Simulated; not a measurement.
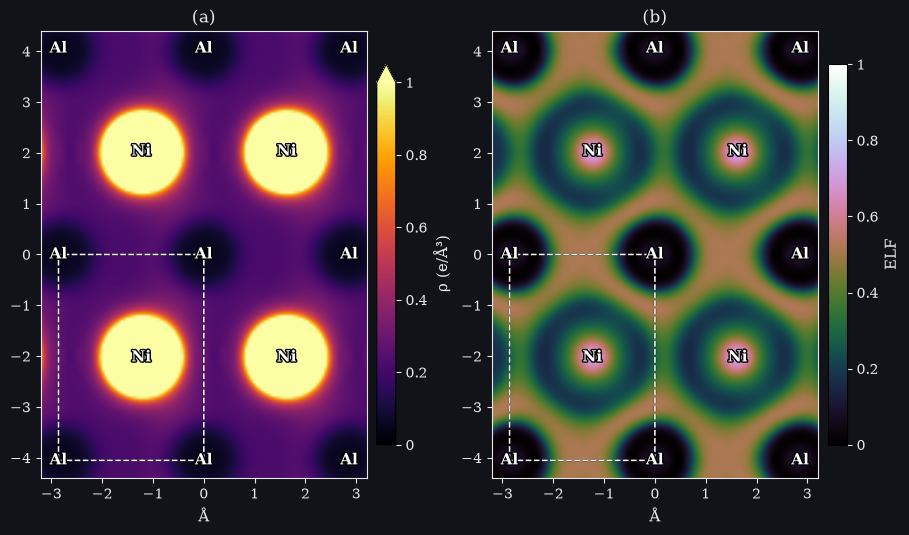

AlNi. (a) valence charge density (pseudo); (b) ELF on the (11̄0) plane of the standardised cell.

Space group Pmm2 (the run itself found Pm); a structure from a database of computed crystals, not necessarily the ambient phase; changed on purpose from its base cell (atom 1 (Al) moved by (-0.200, +0.000) A along [1 1 0] and z); not relaxed (largest force 1.3 eV/Å); computed pressure about 3 GPa in this cell; computed without spin polarisation.

Method: DFT r2SCAN, scalar-relativistic, plane waves, PAW.

```
CELL_PARAMETERS angstrom
0.00000 0.00000 2.87002
2.02239 -2.02217 0.00000
2.02239 2.02217 0.00000
ATOMIC_POSITIONS crystal
Al 0.00000 0.00000 0.93007
Ni 0.50000 0.50000 0.50000
```

Interpret the plot.

- The section cuts through Al and Ni sites.
- Al–Ni (2.37 Å): the density is about 0.36 e/Å³ at the midpoint; the ELF is about 0.40 at the midpoint.
- Al–Ni (2.60 Å): ρ is about 0.26 e/Å³ halfway; the ELF is about 0.40 at the midpoint.
- Between the atoms the lowest density in this plane is 0.2 e/Å³.
- The features right at Ni lie inside the PAW spheres, where the map follows smoothed inner orbitals and isn't to be read closely.

Timing: the r2SCAN single point behind this (2 atoms in its input) needed 86 s of wall time on 2 threads of virtual AMD Turin (Zen 5), with a peak memory of 1.4 GiB. Launch command: `dft run input.yaml --threads 2 --pin off --max-ram 5120MiB --backend cpu --events-out ev --progress --plain --runs-dir out`. The host was shared with other jobs. The program was a development build.
